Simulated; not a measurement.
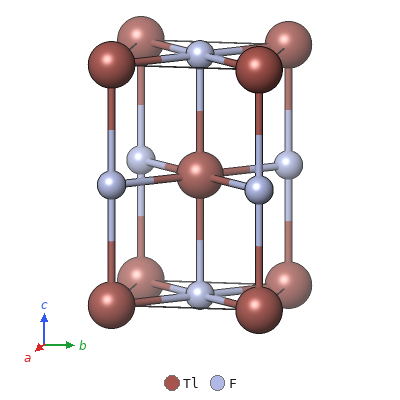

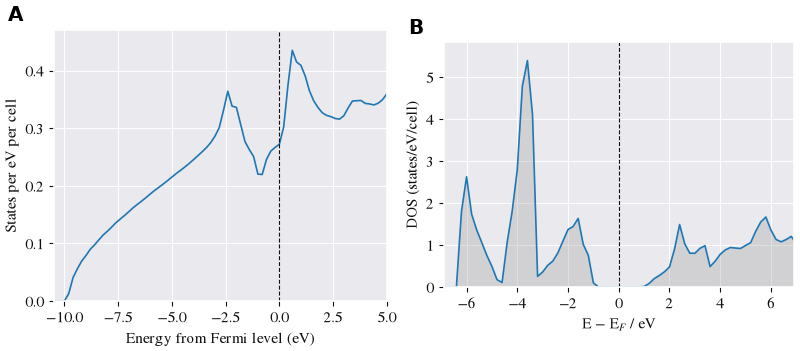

The first picture shows a structure, the second two computed total densities of states of different materials (energies from the Fermi level, put mid-gap where there is a gap). The structure was calculated with DFT, LDA, PAW with the program's default frozen-core files, scalar-relativistic, no spin polarisation.

**Which plot belongs to the structure shown?**

B. The structure is TlF, space group I4/mmm, 2 atoms in the cell, and the calculation gives a gap of 1.8 eV. The other plot: A is Mg, space group Im-3m (No. 229), 1 atom in the cell (LDA, metal).

Timing: of two timed runs behind this, the shorter needed 7.2 s of wall time and the longer 16 s, on one thread of Arm Neoverse V2 or Intel Xeon Platinum 8488C (Sapphire Rapids). The hosts were shared, and the program was a development build.
